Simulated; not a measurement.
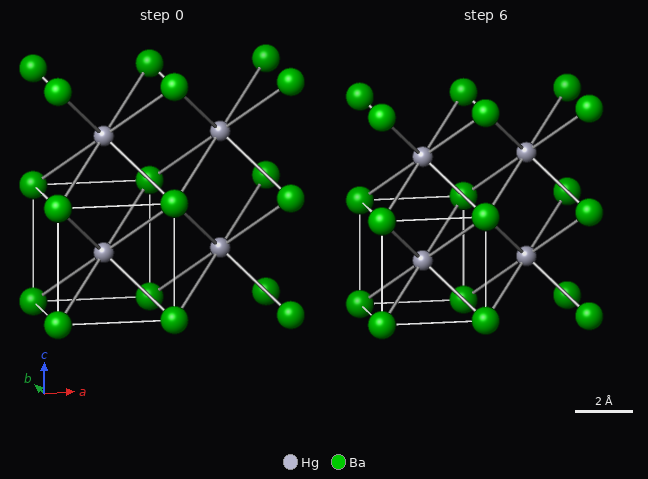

The structure of a crystal of BaHg (set up in Pm-3m) before (left) and after (right) a relaxation, at one scale.

The picture is a ball-and-stick view of the cell of the calculation, repeated 2 × 1 × 2 with one cell outlined, seen slightly off an axis.

The run lets cell and atoms move.

Computed with an electronic-structure code, Kohn-Sham DFT of a periodic cell, r2SCAN, built-in PAW.

Input
```yaml
crystal:
  lattice:
    - [4.17876004, 0.0, 0.0]
    - [0.0, 4.17876004, 0.0]
    - [0.0, 0.0, 4.17876004]
  atoms:
    - { symbol: Hg, position: [0.5, 0.5, 0.5] }
    - { symbol: Ba, position: [0.0, 0.0, 0.0] }
hamiltonian:
  xc: r2scan
  pseudopotentials: { kind: paw }
kpoints:
  mp_grid: { grid: [7, 7, 7] }
scf:
  occupations: { method: fermi_dirac, width: 0.05 }
output:
  forces: true
  stress: true
  eigenvalues: true
  write_density: true
  write_potential: true
  elf: true
  volumetric_format: npy
relax:
  f_tol: 0.01
  max_steps: 40
  cell: { stress_tol: 0.05, p_target: 20.0 }
```

Run as
```bash
dft run input.yaml --threads 2 --pin off --max-ram 5632MiB --backend cpu --events-out ev --progress --plain --runs-dir out
```

### Describe what moved and what it gained.

No atom moves by more than 0.005 Å relative to the cell. The drawn cell changes as follows: a = b = c 4.179 → 3.720 Å (−11.0 %); the volume changes by −29.5 %. Near-neighbour distances that change, for instance: Ba–Hg 3.619 → 3.222 Å. The space group stays Pm-3m (No. 221). The energy rises by 473 meV per atom in 5 accepted moves (6 points after the start). With the target pressure of 20 GPa, the enthalpy E + pV changes by −869 meV per atom. All forces vanish by symmetry, so only the cell relaxes. The pressure goes from −0.23 to 19.98 GPa. The SCF was repeated once at an unchanged geometry on a basis and grid sized afresh for the cell, which shifted the energy by 1.1 meV per atom at most. The run took 14 s on 2 threads of Intel(R) Xeon(R) Platinum 8259CL CPU @ 2.50GHz (Skylake/Cascade Lake) (shared host), peak memory 0.57 GiB.
